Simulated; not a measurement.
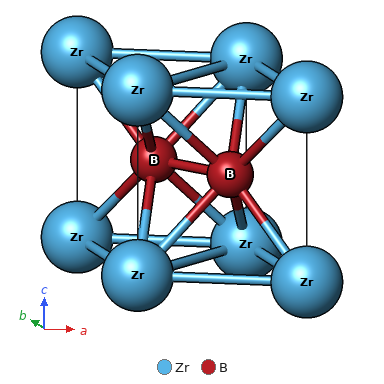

System: ZrB₂, space group P6/mmm (No. 191). The picture shows the conventional cell.

The given structure:
```
CELL_PARAMETERS angstrom
3.16500 0.00000 0.00000
-1.58250 2.74100 0.00000
0.00000 0.00000 3.52000
ATOMIC_POSITIONS crystal
Zr 0.00000 0.00000 0.00000
B 0.33333 0.66667 0.50000
B 0.66667 0.33333 0.50000
```

Input of one of the runs behind the figure:
```
crystal:
  lattice:
    - [3.1859607001, 0.0, 0.0]
    - [-1.5929803501, 2.7591229018, 0.0]
    - [0.0, 0.0, 3.5433119376]
  atoms:
    - { symbol: Zr, position: [0.0, 0.0, 0.0] }
    - { symbol: B, position: [0.3333333333, 0.6666666667, 0.5] }
    - { symbol: B, position: [0.6666666667, 0.3333333333, 0.5] }
kpoints:
  mp_grid: { grid: [12, 12, 9] }
  band_path:
    path:
      - [0.0, 0.0, 0.0]
      - [0.5, 0.0, 0.0]
      - [0.3333333333, 0.3333333333, 0.0]
      - [0.0, 0.0, 0.0]
      - [0.0, 0.0, 0.5]
      - [0.5, 0.0, 0.5]
      - [0.3333333333, 0.3333333333, 0.5]
      - [0.0, 0.0, 0.5]
      - [0.5, 0.0, 0.5]
    npoints: 5
scf:
  occupations: { method: fermi_dirac, width: 0.05 }
hamiltonian:
  xc: pbe
  pseudopotentials: { kind: all_electron, lapw: { basis_error: 0.001 } }
output:
  forces: true
  stress: true
  eigenvalues: true
```

Run as:
```bash
dft run input.yaml --threads 1 --pin off --max-ram 6144MiB --backend cpu --events-out ev --progress --plain --runs-dir out
```

Computed with an electronic-structure code: periodic Kohn-Sham DFT of a crystal at fixed atoms, scaled to the stated factor times the given cell, energy less spherical unpolarised free atoms. Level: PBE.

method all-electron LAPW; relativity scalar; k mesh 12×12×9; occupations Fermi–Dirac; smearing width 0.05 eV; basis error target 1 (meV/atom); nucleus Gaussian.

V(given) is 10.18 Å³/atom.

Predict the energy less free atoms against V/V(given). The V/V(given) takes the values 0.96, 0.99, 1.02, 1.06.

The energy less free atoms is −7.9015 eV/atom at V/V(given) 0.96 and −7.9046 eV/atom at 1.06; the lowest computed point is at V/V(given) 1.02 (−7.9212 eV/atom), and no other minimum shows among the points.

| V/V(given) | energy less free atoms (eV/atom) |
| --- | --- |
| 0.96 | −7.9015 |
| 0.99 | −7.9188 |
| 1.02 | −7.9212 |
| 1.06 | −7.9046 |

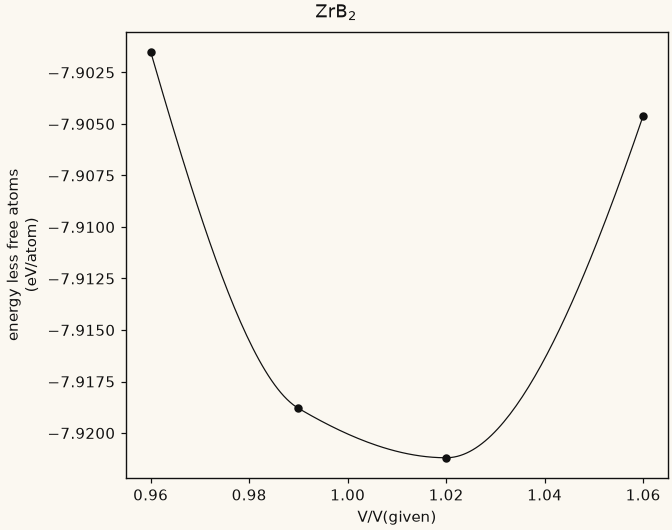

Limits of the calculation: the atomic fractions, and in a volume scan the shape, are frozen while scaling, which makes layered, chain and framework solids too stiff.

Time and hardware: 4 timed runs behind this (inputs of 3 atoms) took 19 s of wall time each, on one thread of Arm Neoverse V1. The hosts were shared with other jobs. The program was a development build.
